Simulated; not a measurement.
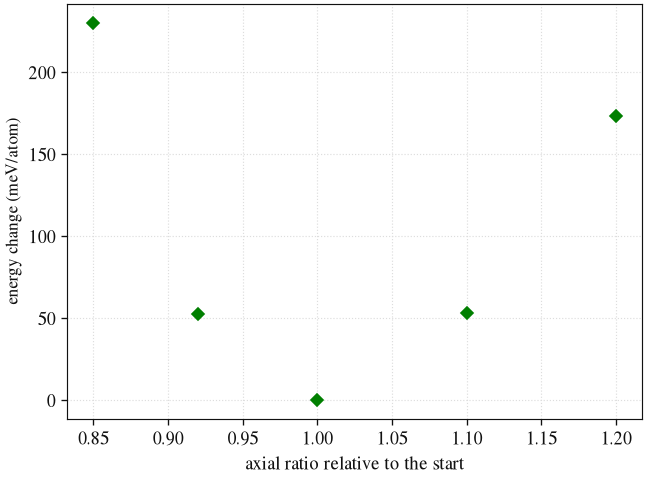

Plotted: energy change against relative axial ratio for ZrO₂, space group I4_1/amd (No. 141).

The given structure:
```yaml
crystal:
  lattice:
    - [-2.00669, 2.00669, 5.34798]
    - [2.00669, -2.00669, 5.34798]
    - [2.00669, 2.00669, -5.34798]
  atoms:
    - { symbol: Zr, position: [0.00000, 0.00000, 0.00000] }
    - { symbol: Zr, position: [0.75000, 0.25000, 0.50000] }
    - { symbol: O, position: [0.79864, 0.79864, 0.00000] }
    - { symbol: O, position: [0.20136, 0.20136, 0.00000] }
    - { symbol: O, position: [0.95136, 0.45136, 0.50000] }
    - { symbol: O, position: [0.54864, 0.04864, 0.50000] }
```

Computed with an electronic-structure code: deformation of a crystal at fixed volume, lengths along the axis scaled against those across it, fractional coordinates fixed, by plane-wave density functional theory with PAW datasets, free energies less that of the undisturbed cell, pressure positive in compression; scalar-relativistic. Level: r2SCAN, no spin polarisation.

wave cutoff 500 eV; k mesh 10×10×10; occupations Gaussian; smearing width 0.05 eV; k shift (0, 0, 0) (mesh steps); start relaxed; path tetragonal; axis direction (0, 0, 1) (Cartesian unit vector).

From this curve and the settings, what does the calculation give for the pressure and gap on the k mesh at the same points?

The pressure goes from 10.5 GPa at relative axial ratio 0.85 to 7.1 GPa at 1.20, not monotonically, with a low of 0.0 GPa at 1.00. The gap on the k mesh stays open and runs from 3.962 eV at relative axial ratio 0.85 to 5.056 eV at 1.20.

```
axial ratio relative to the start  pressure (GPa)  gap on the k mesh (eV)
                             0.85            10.5                   3.962
                             0.92             2.9                   4.181
                             1.00             0.0                   4.494
                             1.10             1.8                   4.801
                             1.20             7.1                   5.056
```

Keep in mind: the atomic fractions, and in a volume scan the shape, are frozen while scaling, which makes layered, chain and framework solids too stiff.

Cost: 5 of the runs behind this (r2SCAN single point; inputs of 6 atoms) needed 32 to 53 s of wall time each (median 47 s), on one thread of AMD EPYC 7R43 (Zen 3). Launch command: `dft run input.yaml --threads 1 --pin off --max-ram 2560MiB --backend cpu --events-out ev --progress --plain --runs-dir out`. The hosts were shared, so the times are rough. The program was a development build.
